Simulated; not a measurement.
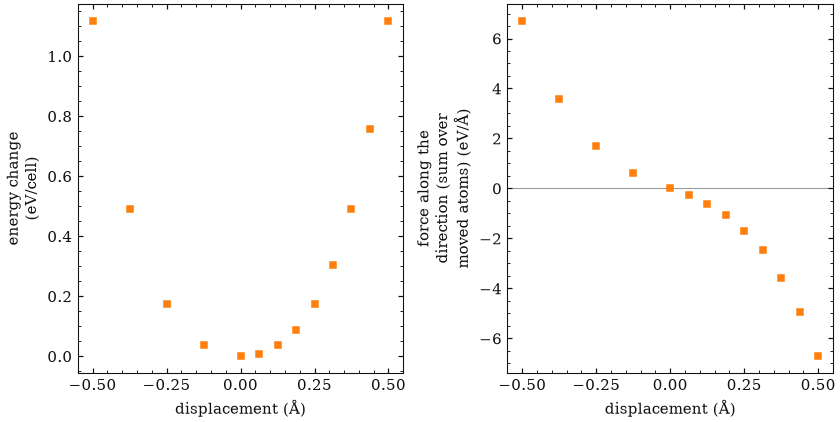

The plot gives the computed energy change and force along the direction (sum over moved atoms) against displacement for ZrS, space group Fm-3m (No. 225).

Structure:
```yaml
crystal:
  lattice:
    - [0.00000, 2.62500, 2.62500]
    - [2.62500, 0.00000, 2.62500]
    - [2.62500, 2.62500, 0.00000]
  atoms:
    - { symbol: Zr, position: [0.00000, 0.00000, 0.00000] }
    - { symbol: S, position: [0.50000, 0.50000, 0.50000] }
```

Computed with an electronic-structure code: all atoms of one element of a crystal moved along a line, all else fixed, by plane-wave density functional theory with PAW datasets, free energies less that of the undisturbed cell; scalar-relativistic. Level: PBEsol, no spin polarisation.

- wave cutoff: 420 eV
- k mesh: 16×16×16
- occupations: Gaussian
- smearing width: 0.15 eV
- k shift: (0, 0, 0) (mesh steps)
- start: as given
- moved element: Zr
- direction: (0, 0, −1) (Cartesian unit vector)

The points at displacement −0.375, −0.125, 0.25 and 0.5 follow from computed ones by symmetry.

Give the values behind the plot as a table.

```json
{"displacement (Å)": "-0.5000", "energy change (eV/cell)": "1.12", "force along the direction (sum over moved atoms) (eV/Å)": "6.7"}
{"displacement (Å)": "-0.3750", "energy change (eV/cell)": "0.49", "force along the direction (sum over moved atoms) (eV/Å)": "3.6"}
{"displacement (Å)": "-0.2500", "energy change (eV/cell)": "0.17", "force along the direction (sum over moved atoms) (eV/Å)": "1.7"}
{"displacement (Å)": "-0.1250", "energy change (eV/cell)": "0.04", "force along the direction (sum over moved atoms) (eV/Å)": "0.6"}
{"displacement (Å)": "0.0000", "energy change (eV/cell)": "0.00", "force along the direction (sum over moved atoms) (eV/Å)": "0.0"}
{"displacement (Å)": "0.0625", "energy change (eV/cell)": "0.01", "force along the direction (sum over moved atoms) (eV/Å)": "-0.3"}
{"displacement (Å)": "0.1250", "energy change (eV/cell)": "0.04", "force along the direction (sum over moved atoms) (eV/Å)": "-0.6"}
{"displacement (Å)": "0.1875", "energy change (eV/cell)": "0.09", "force along the direction (sum over moved atoms) (eV/Å)": "-1.1"}
{"displacement (Å)": "0.2500", "energy change (eV/cell)": "0.17", "force along the direction (sum over moved atoms) (eV/Å)": "-1.7"}
{"displacement (Å)": "0.3125", "energy change (eV/cell)": "0.30", "force along the direction (sum over moved atoms) (eV/Å)": "-2.5"}
{"displacement (Å)": "0.3750", "energy change (eV/cell)": "0.49", "force along the direction (sum over moved atoms) (eV/Å)": "-3.6"}
{"displacement (Å)": "0.4375", "energy change (eV/cell)": "0.76", "force along the direction (sum over moved atoms) (eV/Å)": "-5.0"}
{"displacement (Å)": "0.5000", "energy change (eV/cell)": "1.12", "force along the direction (sum over moved atoms) (eV/Å)": "-6.7"}
```

Caveats: reference crystal is not relaxed.

Cost: 9 of the runs behind this (PBEsol single point; inputs of 2 atoms) took 6 to 35 s of wall time each (median 17 s), on one thread of Arm Neoverse V1. Launch command: `dft run input.yaml --threads 1 --pin off --max-ram 2560MiB --backend cpu --events-out ev --progress --plain --runs-dir out`. The hosts were shared, and the program was a development build.
